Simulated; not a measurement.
Al₃Cu

The calculation's input:

```
crystal:
  lattice:
    - [4.0737788776, 0.0, 0.0]
    - [0.0, 4.0737788776, 0.0]
    - [0.0, 0.0, 4.0737788776]
  atoms:
    - { symbol: Al, position: [0.0, 0.5, 0.5] }
    - { symbol: Al, position: [0.5, 0.0, 0.5] }
    - { symbol: Al, position: [0.5, 0.5, 0.0] }
    - { symbol: Cu, position: [0.0, 0.0, 0.0] }
basis:
  ecutwfc: 420
kpoints:
  mp_grid: { grid: [12, 12, 12] }
hamiltonian:
  xc: lda
scf:
  occupations: { method: gaussian, width: 0.1 }
output:
  forces: true
  stress: true
  eigenvalues: true
  write_density: true
  write_potential: true
  elf: true
  volumetric_format: npy
```

Run with:

```sh
dft run input.yaml --threads 1 --pin off --max-ram 1331MiB --backend cpu --events-out ev --progress --plain --runs-dir out
```

Below, planes, directions and counts refer to the conventional cell (a = 4.07 Å, b = 4.07 Å, c = 4.07 Å, α = 90.00°, β = 90.00°, γ = 90.00°).

Space group Pm-3m; a structure from a database of computed crystals, not necessarily the ambient phase; changed on purpose from its base cell (functional LDA, strained and moved within the space group); computed pressure about −12 GPa in this cell; computed without spin polarisation.

These are results of an electronic-structure code, DFT LDA, scalar-relativistic, plane waves, PAW, not measurements.

Question: What will maps of the valence pseudo-density and electron localisation function show?

Answer: Al–Cu (2.88 Å): ρ is about 0.18 e/Å³ halfway; the ELF is about 0.40 at the midpoint.

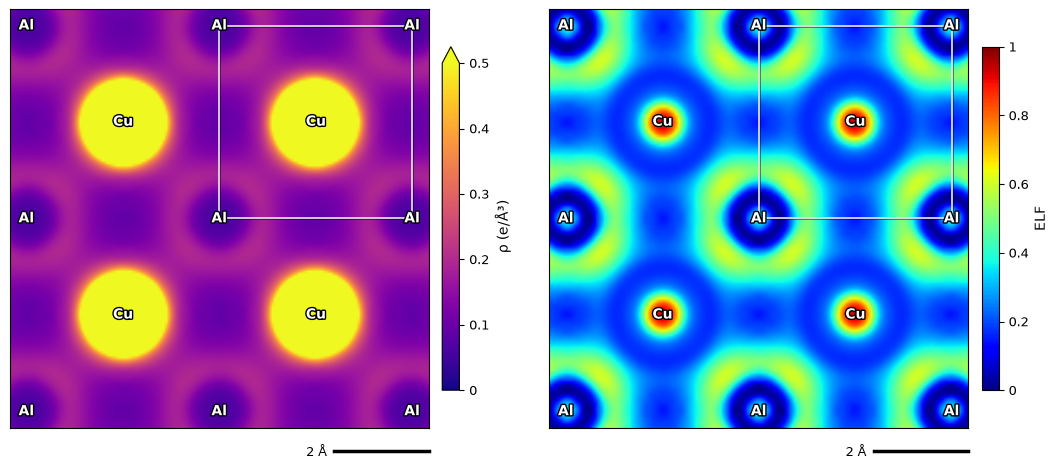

Computed valence pseudo-density and electron localisation function on the (001) plane of the conventional cell, in this order. 

Core electrons are frozen (PAW), and the valence fields are smoothed inside the atomic spheres.

Time and hardware: the LDA single point behind this (4 atoms in its input) took 3.3 s (wall time) on one thread (processor not recorded). The program was a development build.
